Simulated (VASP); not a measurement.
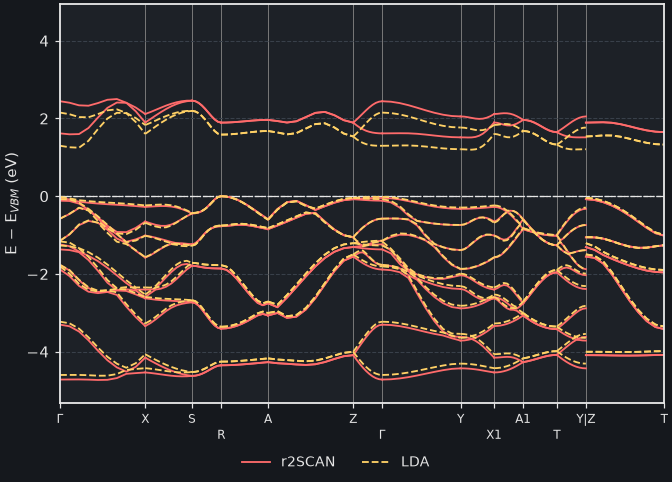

Band structures of I, space group Cmce (No. 64), 4 atoms in the primitive cell (a = 4.35 Å, b = 4.35 Å, c = 9.79 Å, α = 90.00°, β = 90.00°, γ = 66.76°), by two methods on the same cell. Each is counted from its own valence-band top.

### How do the methods compare?

r2SCAN gives a gap of 1.51 eV along the path and LDA gives a gap of 1.20 eV along the path. Over the top 3 filled bands the two differ by 0.02 eV on average.

Settings. r2SCAN: VASP PAW PBE potentials, release 64 (I), no spin polarisation, no spin-orbit coupling, 8×8×4 k mesh, 520 eV cutoff, Gaussian smearing of 0.02 eV (VASP 6.6.1). LDA: VASP PAW LDA potentials, release 64 (I), no spin polarisation, no spin-orbit coupling, 8×8×4 k mesh, 520 eV cutoff, Gaussian smearing of 0.02 eV (VASP).

In reduced coordinates of the cell that was run, X is (0.359, −0.359, 0), S is (0, −0.5, 0), R is (0, −0.5, −0.5), A is (0.359, −0.359, −0.5), Z is (0, 0, −0.5), Y is (−0.5, −0.5, 0), X1 is (−0.359, −0.641, 0), A1 is (−0.359, −0.641, −0.5) and T is (−0.5, −0.5, −0.5). Spin-orbit coupling is left out, which matters for I. LDA, GGA and most meta-GGA functionals understate gaps. r2SCAN: the PAW data sets were made with another functional.

Wall time of the runs with 4 atoms in the input: LDA band structure, 6.2 min; r2SCAN band structure, 15 min. They ran on one MPI rank of Intel Xeon Platinum 8488C (Sapphire Rapids). Launch command: `mpirun -np 1 vasp_std > vasp.out`. Each time covers all that its run computed. The hosts were shared with other jobs.
